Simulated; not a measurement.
**Co: density, localisation and related maps**

```
CELL_PARAMETERS angstrom
6.46680 0.00000 0.00000
0.00000 6.46680 0.00000
0.00000 0.00000 6.46680
ATOMIC_POSITIONS crystal
Co 0.75000 0.25000 0.25000
Co 0.25000 0.75000 0.25000
Co 0.25000 0.25000 0.75000
Co 0.75000 0.75000 0.75000
Co 0.50000 0.00000 0.00000
Co 0.00000 0.50000 0.00000
Co 0.00000 0.00000 0.50000
Co 0.50000 0.50000 0.50000
Co 0.37500 0.37500 0.12500
Co 0.87500 0.87500 0.12500
Co 0.87500 0.37500 0.62500
Co 0.37500 0.87500 0.62500
Co 0.37500 0.12500 0.37500
Co 0.87500 0.62500 0.37500
Co 0.87500 0.12500 0.87500
Co 0.37500 0.62500 0.87500
Co 0.12500 0.37500 0.37500
Co 0.62500 0.87500 0.37500
Co 0.62500 0.37500 0.87500
Co 0.12500 0.87500 0.87500
Co 0.12500 0.12500 0.12500
Co 0.62500 0.62500 0.12500
Co 0.62500 0.12500 0.62500
Co 0.12500 0.62500 0.62500
```

Space group Fd-3m; a cell that goes back to a database of computed crystals (as listed there, or changed since), not necessarily the ambient phase; spin-polarised.

Level of theory: DFT r2SCAN, scalar-relativistic, plane waves, PAW.

In a PAW calculation such maps are meaningful between the atoms, not at the nuclei.

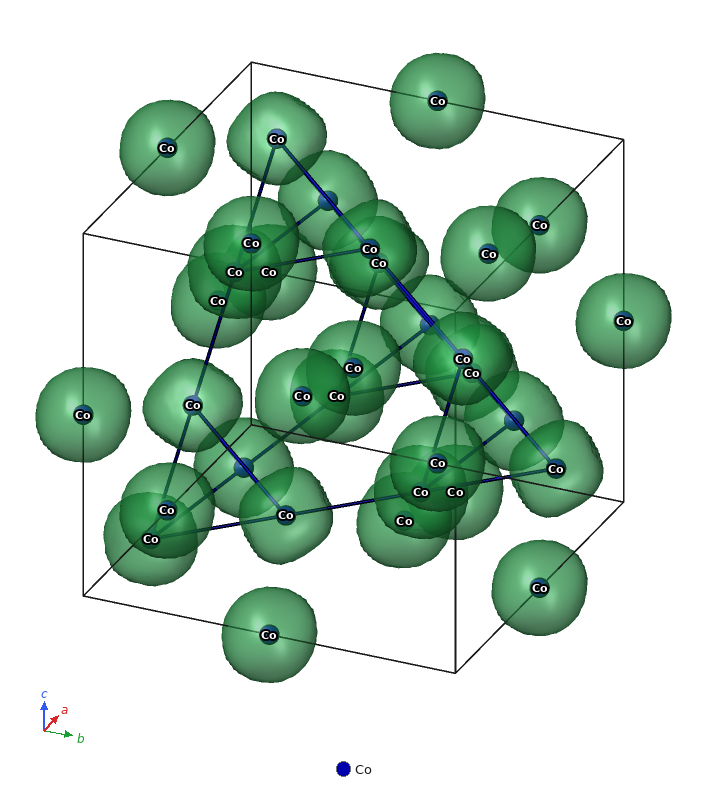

Figure 1. Isosurface of the magnetisation density (up minus down) at +0.2 e/Å³ (green), seen at an oblique angle. Sticks mark near contacts.

Question: Describe the spin distribution.

Answer: The largest spin moments sit on Co: +2.0 μB (×24) in one cell of 24 atoms: parallel main moments (a ferromagnetic arrangement) in this solution. The cell of the calculation (6 atoms) carries 11.2 μB of net spin moment.

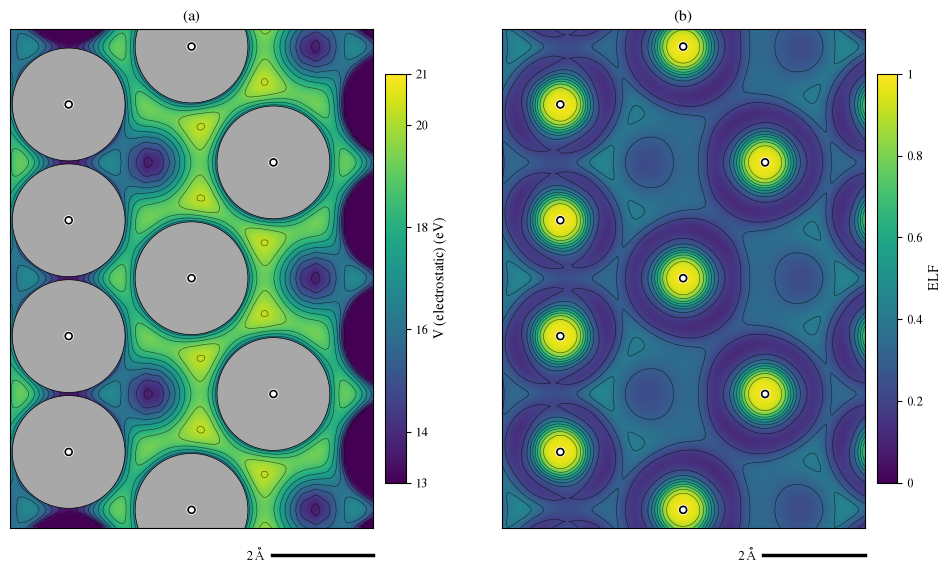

Figure 2. (a) electrostatic potential energy of an electron; (b) ELF on the (101) plane of the conventional cell. Circles mark the nuclei in the plane (Co). Grey discs cover the atomic cores in the potential map.

Question: Describe what can be read from this map.

Answer:
- The plane passes through Co nuclei.
- Co–Co (2.29 Å): the ELF is about 0.25 at the midpoint: no localised pair shows between them.
- The features right at Co lie inside the PAW spheres, where the map follows smoothed inner orbitals and isn't to be read closely.
- Outside the cores the potential energy rises away from the atoms and is highest about 1.6 Å from the nearest atoms; its zero is arbitrary.

Question: Metal or insulator at this level of theory?

Answer: It is metallic or semimetallic at this level of theory: no gap opens.
